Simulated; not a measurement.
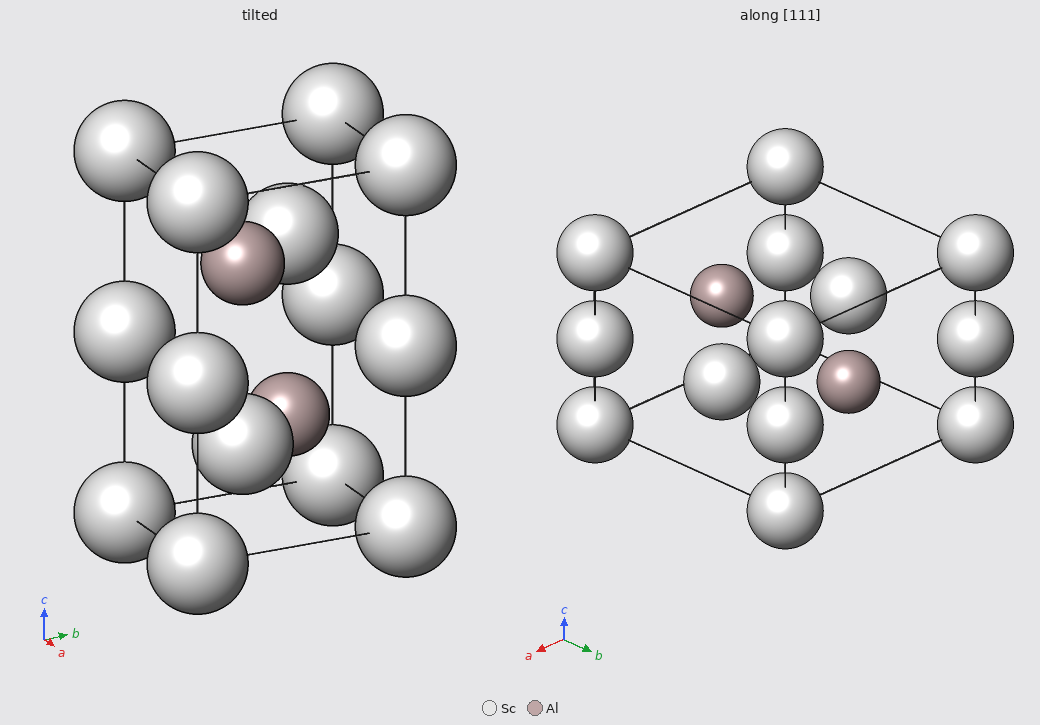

Structure drawing (spheres-only), viewed slightly off an axis and along [111]. The lines enclose the conventional unit cell; boundary atoms appear with their images. Cell: a = 4.899 Å, b = 4.899 Å, c = 6.172 Å, α = 90.00°, β = 90.00°, γ = 120.00°.

Describe the crystal.

The material is Sc$_{2}$Al. It belongs to space group P6_3/mmc (No. 194) and has a primitive hexagonal lattice. The prototype is Ni₂In type. In the cell are 4 Sc, 2 Al, which makes 2 formula units. Every Al atom has eleven Sc at about 2.8 to 3.2 Å as neighbours. Sc takes two kinds of site: 2a with eight Sc and six Al (about 3.1 to 3.2 Å to Sc, 3.2 Å to Al); 2d with six Sc and five Al (about 3.2 Å to Sc, 2.8 to 3.1 Å to Al).

It goes back to a structure listed in the Materials Project. The geometry was optimised with DFT PBE, scalar-relativistic, plane waves, PAW.

Timing: the PBE cell relaxation behind this (6 atoms in its input) took 52 s of wall time on one thread of Intel Xeon Platinum 8488C (Sapphire Rapids), with a peak memory of 0.61 GiB. The host was shared with other jobs. The program was a development build.
